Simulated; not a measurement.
System: Al₂Cu, space group Fm-3m (No. 225).

The given structure:
```yaml
crystal:
  lattice:
    - [-2.00509, 2.00509, 2.83563]
    - [2.00509, -2.00509, 2.83563]
    - [2.00509, 2.00509, -2.83563]
  atoms:
    - { symbol: Al, position: [0.75000, 0.25000, 0.50000] }
    - { symbol: Al, position: [0.25000, 0.75000, 0.50000] }
    - { symbol: Cu, position: [0.50000, 0.50000, 0.00000] }
```

One of the inputs:
```
crystal:
  lattice:
    - [-2.0050907396, 2.0050907396, 2.8356281318]
    - [2.0050907396, -2.0050907396, 2.8356281318]
    - [2.0050907396, 2.0050907396, -2.8356281318]
  atoms:
    - { symbol: Al, position: [0.75, 0.25, 0.5] }
    - { symbol: Al, position: [0.25, 0.75, 0.5] }
    - { symbol: Cu, position: [0.5, 0.5, 0.0] }
basis:
  ecutwfc: 420
kpoints:
  mp_grid: { grid: [14, 14, 14] }
hamiltonian:
  xc: lda
scf:
  occupations: { method: fermi_dirac, width: 0.15 }
output:
  eigenvalues: true
phonons:
  method: dfpt
  eigenvectors: true
```

Run as:
```bash
dft run input.yaml --threads 1 --pin off --max-ram 3072MiB --backend cpu --events-out ev --progress --plain --runs-dir out
```

Calculation: mode Grüneisen parameters, minus d ln(frequency) over d ln(volume), from cells at 0.98 and 1.02 times the rest volume with shape and atoms relaxed, modes matched by rank; plane waves with PAW datasets, Γ-centred k mesh. Level: LDA, no spin polarisation.

- wave cutoff: 420 eV
- k mesh: 14×14×14
- occupations: Fermi–Dirac
- smearing width: 0.15 eV
- phonon method: linear response
- q mesh: 1×1×1

What does the calculation give for the mode Grüneisen parameters against frequency?

They run from 1.82 to 1.90; none is negative, so every mode shown stiffens under compression.

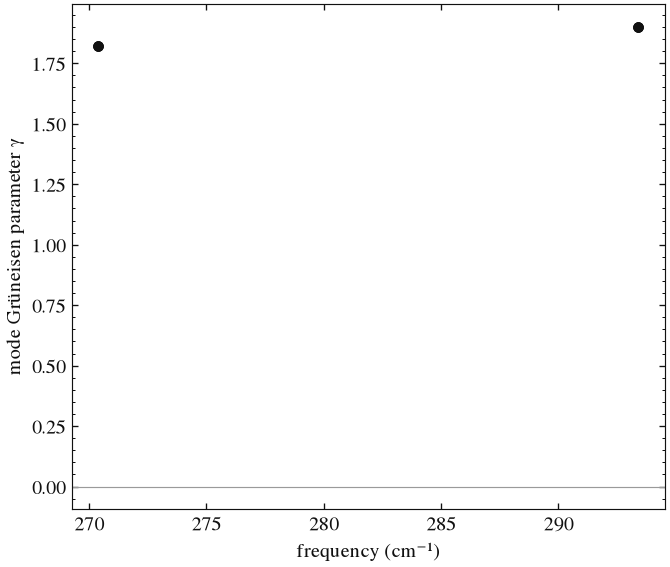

Caveats: metal sensitive to the k mesh; structure snapped to symmetry.

Wall times: LDA single point (2 runs, 3 atoms), 4.6 to 6.3 s each; LDA cell relaxation (3 atoms), 44 s; LDA phonon run (3 runs), 59 to 60 s each. They ran on one thread of Arm Neoverse V1. Each time covers all that its run computed. The hosts were shared with other jobs. The program was a development build.
